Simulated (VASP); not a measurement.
# Geometry relaxation of TiO2

- system: TiO2 (12 atoms in the cell)
- method: Kohn-Sham DFT of a periodic cell, BLYP with D3, VASP PAW PBE potentials, recommended (VASP 6.6.1)

The structure derives from a Materials Project entry. The run did not end well.

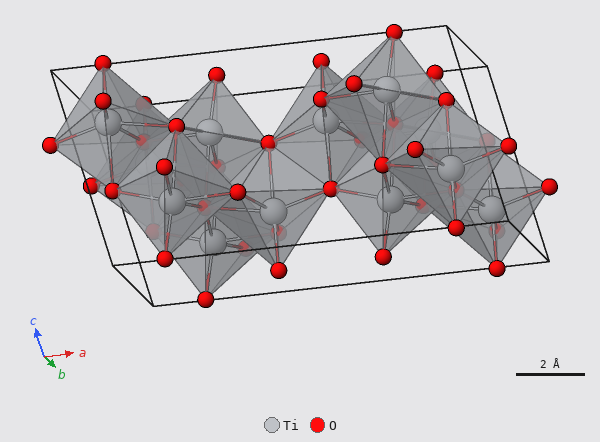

**Figure 1.** The input geometry (polyhedral view of the cell 2 times as large as that of the calculation, set on its symmetry axes, seen at an oblique angle; polyhedra are completed across the faces of the cell).

Outcome:

```csv
quantity,value
outcome,stopped at the time limit
space group (tolerance 0.01 Å),C2/m (12)
hardware,"1 thread of Intel Xeon @ 2.90GHz (Ice Lake), 176 GiB of memory available, shared host"
wall time,56 min
```

What went wrong:

The run was cut off by its time limit, so the output is incomplete.

INCAR:
```
  AGGAC = 1.0
  AGGAX = 1.0
  ALDAC = 0.0
  ALDAX = 1.0
  ALGO = Fast
  EDIFF = 1E-6
  EDIFFG = -0.02
  ENCUT = 600
  GGA = B5
  IBRION = 2
  ISIF = 3
  ISMEAR = -1
  IVDW = 11
  LASPH = T
  LCHARG = F
  LREAL = F
  LWAVE = F
  NELM = 80
  NSW = 40
  PREC = Accurate
  SIGMA = 0.05
  VDW_S6 = 1.0
  VDW_S8 = 1.682
  VDW_SR = 1.094
  VDW_SR8 = 1.0
```

KPOINTS:
```
k-points
0
Gamma
  8 8 4
```

POSCAR:
```
TiO2
1.0
    6.1535771931     -1.8834685000      0.0000000000
    6.1535771931      1.8834685000      0.0000000000
   -1.9283261078      0.0000000000      6.3289668713
Ti O
4 8
Direct
    0.9000710000      0.9000710000      0.2896020000
    0.1952860000      0.1952860000      0.2837620000
    0.0999290000      0.0999290000      0.7103980000
    0.8047140000      0.8047140000      0.7162380000
    0.3619310000      0.3619310000      0.2933970000
    0.2634885000      0.2634885000      0.6525000000
    0.8671885000      0.8671885000      0.9952910000
    0.7365115000      0.7365115000      0.3475000000
    0.9416475000      0.9416475000      0.6300210000
    0.1328115000      0.1328115000      0.0047090000
    0.6380690000      0.6380690000      0.7066030000
    0.0583525000      0.0583525000      0.3699790000
```

Command:
```bash
cat potpaw_PBE.64/Ti_sv/POTCAR potpaw_PBE.64/O/POTCAR > POTCAR
mpirun -np 1 vasp_std > vasp.out
```

OSZICAR:
```
N       E                     dE             d eps       ncg     rms          rms(c)
DAV:   1     0.161814458855E+04    0.16181E+04   -0.52821E+04  8964   0.215E+03
DAV:   2     0.214044921571E+03   -0.14041E+04   -0.13470E+04  9090   0.642E+02
DAV:   3    -0.114607556916E+03   -0.32865E+03   -0.31835E+03 11696   0.259E+02
DAV:   4    -0.139128210577E+03   -0.24521E+02   -0.24474E+02 12960   0.786E+01
DAV:   5    -0.140851982566E+03   -0.17238E+01   -0.17232E+01 13734   0.165E+01    0.459E+01
RMM:   6    -0.103670698082E+03    0.37181E+02   -0.24261E+02 12730   0.672E+01    0.135E+01
RMM:   7    -0.102629096464E+03    0.10416E+01   -0.19870E+01 11556   0.237E+01    0.104E+01
RMM:   8    -0.103231707439E+03   -0.60261E+00   -0.95207E+00 13531   0.113E+01    0.380E+00
RMM:   9    -0.103491238985E+03   -0.25953E+00   -0.30697E+00 13957   0.638E+00    0.183E+00
RMM:  10    -0.103597101885E+03   -0.10586E+00   -0.13317E+00 14441   0.396E+00    0.201E+00
RMM:  11    -0.103592064189E+03    0.50377E-02   -0.49060E-01 13555   0.332E+00    0.318E-01
RMM:  12    -0.103610370909E+03   -0.18307E-01   -0.22390E-01 15539   0.148E+00    0.381E-01
RMM:  13    -0.103615174816E+03   -0.48039E-02   -0.53220E-02 15810   0.739E-01    0.352E-01
RMM:  14    -0.103618762038E+03   -0.35872E-02   -0.25554E-02 14283   0.642E-01    0.919E-01
RMM:  15    -0.103616496977E+03    0.22651E-02   -0.15571E-02 12380   0.738E-01    0.525E-01
RMM:  16    -0.103616417692E+03    0.79285E-04   -0.71590E-03 14789   0.412E-01    0.298E-01
RMM:  17    -0.103616548341E+03   -0.13065E-03   -0.31313E-03 15699   0.217E-01    0.197E-01
RMM:  18    -0.103616603254E+03   -0.54913E-04   -0.10804E-03 15708   0.116E-01    0.157E-01
RMM:  19    -0.103616490046E+03    0.11321E-03   -0.94327E-04 14311   0.166E-01    0.327E-02
RMM:  20    -0.103616498077E+03   -0.80311E-05   -0.16616E-04 13740   0.727E-02    0.234E-02
RMM:  21    -0.103616504303E+03   -0.62267E-05   -0.96960E-05 15072   0.368E-02    0.209E-02
RMM:  22    -0.103616509474E+03   -0.51703E-05   -0.38237E-05 14324   0.245E-02    0.283E-02
RMM:  23    -0.103616504450E+03    0.50236E-05   -0.20104E-05 13232   0.245E-02    0.970E-03
```

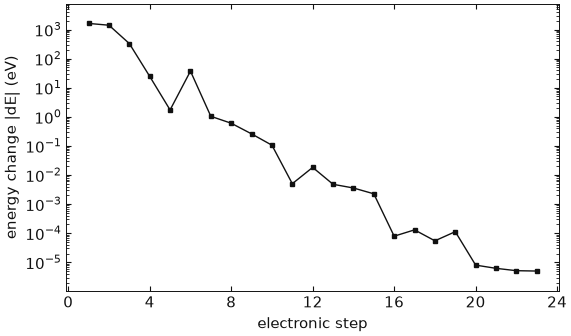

**Figure 2.** Convergence of the self-consistent field: energy change |dE| against the electronic step. It takes 23 electronic steps. The density is held fixed in the first few steps, and dE rises again when its update begins.

Parts of OUTCAR:
```
EDIFF = 1E-6
   EDIFFG = -0.02
   ENCUT = 600
   GGA = B5
   IBRION = 2
   ISIF = 3
   ISMEAR = -1
   IVDW = 11
   LASPH = T
   LREAL = F
   NELM = 80
   NSW = 40
   PREC = Accurate
   VDW_S6 = 1.0
   VDW_S8 = 1.682
   VDW_SR = 1.094
   VDW_SR8 = 1.0
     VDW_S6 = 1
     VDW_S8 = 1.682
     VDW_SR = 1.094
     VDW_SR8 = 1
 IVDW          = 11
 VDW_S6        =  1.00000000  s6, scaling of the dipole-dipole dispersion
 VDW_S8        =  1.68200000  s8, scaling of the dipole-quadrupole dispersion
 VDW_RADIUS    = 50.20216178  two-body interaction cutoff (in Angstroms)
 VDW_CNRADIUS  = 21.16708996  CN, coordination number cutoff (in Angstroms)

 ion  position               nearest neighbor table
   1  0.900  0.900  0.290-  12 1.86   7 1.87   5 1.94   5 1.94   8 2.16   9 2.16
   2  0.195  0.195  0.284-  10 1.78  12 1.93   8 1.96   8 1.96   5 2.03   6 2.34
   3  0.100  0.100  0.710-   9 1.86  10 1.87  11 1.94  11 1.94   6 2.16  12 2.16
   4  0.805  0.805  0.716-   7 1.78   9 1.93   6 1.96   6 1.96  11 2.03   8 2.34
   5  0.362  0.362  0.293-   1 1.94   1 1.94   2 2.03
   6  0.263  0.263  0.653-   4 1.96   4 1.96   3 2.16   2 2.34
   7  0.867  0.867  0.995-   4 1.78   1 1.87
   8  0.737  0.737  0.347-   2 1.96   2 1.96   1 2.16   4 2.34
   9  0.942  0.942  0.630-   3 1.86   4 1.93   1 2.16
  10  0.133  0.133  0.005-   2 1.78   3 1.87
  11  0.638  0.638  0.707-   3 1.94   3 1.94   4 2.03
  12  0.058  0.058  0.370-   1 1.86   2 1.93   3 2.16

  LATTYP: Found a base centered monoclinic cell.
 ALAT       =    12.3071543862
 B/A-ratio  =     0.3060770087
 C/A-ratio  =     0.5375907333
 COS(beta)  =    -0.2914546970

  Lattice vectors:

 A1 = (   6.1535771931,  -1.8834685000,   0.0000000000)
 A2 = (   6.1535771931,   1.8834685000,   0.0000000000)
 A3 = (  -1.9283261078,   0.0000000000,   6.3289668713)

Analysis of symmetry for initial positions (statically):
=====================================================================
 Subroutine PRICEL returns:
 Original cell was already a primitive cell.

 Routine SETGRP: Setting up the symmetry group for a
 base centered monoclinic supercell.

 Subroutine GETGRP returns: Found  4 space group operations
 (whereof  4 operations were pure point group operations)
 out of a pool of  4 trial point group operations.

The static configuration has the point symmetry C_2h.

Analysis of symmetry for dynamics (positions and initial velocities):
=====================================================================
 Subroutine PRICEL returns:
 Original cell was already a primitive cell.

 Routine SETGRP: Setting up the symmetry group for a
 base centered monoclinic supercell.

 Subroutine GETGRP returns: Found  4 space group operations
 (whereof  4 operations were pure point group operations)
 out of a pool of  4 trial point group operations.

The dynamic configuration has the point symmetry C_2h.

 Subroutine INISYM returns: Found  4 space group operations
 (whereof  4 operations are pure point group operations),
 and found     1 'primitive' translations

----------------------------------------------------------------------------------------

                                     Primitive cell

  volume of cell :     146.7063

  direct lattice vectors                    reciprocal lattice vectors
     6.153577193 -1.883468500  0.000000000     0.081253551 -0.265467673  0.024756544
     6.153577193  1.883468500  0.000000000     0.081253551  0.265467673  0.024756544
    -1.928326108  0.000000000  6.328966871     0.000000000  0.000000000  0.158003671

  length of vectors
     6.435368355  6.435368355  6.616212152     0.278725872  0.278725872  0.158003671

  position of ions in fractional coordinates (direct lattice)
     0.900071000  0.900071000  0.289602000
     0.195286000  0.195286000  0.283762000
     0.099929000  0.099929000  0.710398000
     0.804714000  0.804714000  0.716238000
     0.361931000  0.361931000  0.293397000
     0.263488500  0.263488500  0.652500000
     0.867188500  0.867188500  0.995291000
     0.736511500  0.736511500  0.347500000
     0.941647500  0.941647500  0.630021000
     0.132811500  0.132811500  0.004709000
     0.638069000  0.638069000  0.706603000
     0.058352500  0.058352500  0.369979000

  ion indices of the primitive-cell ions
   primitive index   ion index
                 1           1
                 2           2
                 3           3
                 4           4
                 5           5
                 6           6
                 7           7
                 8           8
                 9           9
                10          10
                11          11
                12          12

----------------------------------------------------------------------------------------

 KPOINTS: k-points

Automatic generation of k-mesh.
 Grid dimensions read from file:
 generate k-points for:    8    8    4

 Generating k-lattice:

  Cartesian coordinates                     Fractional coordinates (reciprocal lattice)
     0.010156694 -0.033183459  0.003094568     0.125000000  0.000000000  0.000000000
     0.010156694  0.033183459  0.003094568     0.000000000  0.125000000  0.000000000
     0.000000000  0.000000000  0.039500918     0.000000000  0.000000000  0.250000000

  Length of vectors
     0.034840734  0.034840734  0.039500918

  Shift w.r.t. Gamma in fractional coordinates (k-lattice)
     0.000000000  0.000000000  0.000000000

 Subroutine IBZKPT returns following result:
 ===========================================

 Found     78 irreducible k-points:

 Following reciprocal coordinates:
            Coordinates               Weight
  0.000000  0.000000  0.000000      1.000000
  0.125000  0.000000  0.000000      4.000000
  0.250000  0.000000  0.000000      4.000000
  0.375000  0.000000 -0.000000      4.000000
  0.500000  0.000000  0.000000      2.000000
  0.125000  0.125000  0.000000      2.000000
  0.250000  0.125000 -0.000000      4.000000
  0.375000  0.125000  0.000000      4.000000
  0.500000  0.125000  0.000000      4.000000
 -0.375000  0.125000  0.000000      4.000000
 -0.250000  0.125000  0.000000      4.000000
 -0.125000  0.125000  0.000000      2.000000
  0.250000  0.250000  0.000000      2.000000
  0.375000  0.250000  0.000000      4.000000
  0.500000  0.250000 -0.000000      4.000000
 -0.375000  0.250000  0.000000      4.000000
 -0.250000  0.250000  0.000000      2.000000
  0.375000  0.375000 -0.000000      2.000000
  0.500000  0.375000  0.000000      4.000000
 -0.375000  0.375000  0.000000      2.000000
  0.500000  0.500000  0.000000      1.000000
  0.000000  0.000000  0.250000      2.000000
  0.125000  0.000000  0.250000      4.000000
  0.250000  0.000000  0.250000      4.000000
 [... further k-points ...]
   k-points           NKPTS =     78   k-points in BZ     NKDIM =     78   number of bands    NBANDS=     57
   number of dos      NEDOS =    301   number of ions     NIONS =     12
   total plane-waves  NPLWV = 157464
   dimension x,y,z NGX =    54 NGY =   54 NGZ =   54
   dimension x,y,z NGXF=   108 NGYF=  108 NGZF=  108
   ions per type =               4   8
   NGX,Y,Z   is equivalent  to a cutoff of  13.95, 13.95, 13.57 a.u.
   NGXF,Y,Z  is equivalent  to a cutoff of  27.90, 27.90, 27.14 a.u.
 SYSTEM =  unknown system
   PREC   = accura    normal or accurate (medium, high low for compatibility)
   ISTART =      0    job   : 0-new  1-cont  2-samecut
   ICHARG =      2    charge: 1-file 2-atom 10-const
   ISPIN  =      1    spin polarized calculation?
   LNONCOLLINEAR =      F non collinear calculations
   LSORBIT =      F    spin-orbit coupling
   LASPH  =      T    aspherical Exc in radial PAW
   ENCUT  =  600.0 eV  44.10 Ry    6.64 a.u.  12.85 12.85 13.21*2*pi/ulx,y,z
   NELM   =     80;   NELMIN=  2; NELMDL= -5     # of ELM steps
   EDIFF  = 0.1E-05   stopping-criterion for ELM
   LREAL  =      F    real-space projection
   EDIFFG = -.2E-01   stopping-criterion for IOM
   NSW    =     40    number of steps for IOM
   IBRION =      2    ionic relax: 0-MD 1-quasi-New 2-CG
   NFREE  =      1    steps in history (QN), initial steepest desc. (CG)
   ISIF   =      3    stress and relaxation
   ISYM   =      2    0-nonsym 1-usesym 2-fastsym
   POTIM  = 0.5000    time-step for ionic-motion
   TEBEG  =    0.0;   TEEND  =   0.0 temperature during run
   PSTRESS=    0.0 pullay stress
   NELECT =      96.0000    total number of electrons
   NUPDOWN=      -1.0000    fix difference up-down
   EMIN   =  10.00;   EMAX   =-10.00  energy-range for DOS
   EFERMI =   0.00;   METHOD = LEGACY
   ISMEAR =    -1;   SIGMA  =   0.05  broadening in eV -4-tet -1-fermi 0-gaus
   EFERMI_NEDOS =   21; number of points for ismear=-14 and -15
   IALGO  =     68    algorithm
   IMIX   =      4    mixing-type and parameters
     AMIX     =   0.40;   BMIX     =  1.00
     AMIX_MAG =   1.60;   BMIX_MAG =  1.00
  volume/ion in A,a.u.               =      12.23        82.50
  Fermi-wavevector in a.u.,A,eV,Ry     =   1.421289  2.685846 27.484606  2.020062
  Thomas-Fermi vector in A             =   2.542114
   LORBIT       =      0    0 simple, 1 ext, 2 COOP (PROOUT), +10 PAW based schemes
   GGA     = B5    functional components
   LHFCALC =     F    Hartree Fock is set to
   AEXX    =    0.0000 exact exchange contribution
   IVDW    =    11    specifies the selected vdW correction
   LEPSILON=     F    determine dielectric tensor
   LRPA    =     F    only Hartree local field effects (RPA)
 conjugate gradient relaxation of ions
 non-spin polarized calculation
 RMM-DIIS sequential band-by-band and
  energy-cutoff  :      600.00
  volume of cell :      146.71
 maximum number of plane-waves:      4925
 NGX is ok and might be reduce to    54
   NGX = 25   NGY = 25   NGZ = 27

 number of electron      95.9999996 magnetization

 Free energy of the ion-electron system (eV)
  ---------------------------------------------------
  ext. energy  EPLUGINS =         0.00000000
  ---------------------------------------------------
  free energy    TOTEN  =      -103.61650445 eV

  energy without entropy =     -103.61650445  energy(sigma->0) =     -103.61650445
```
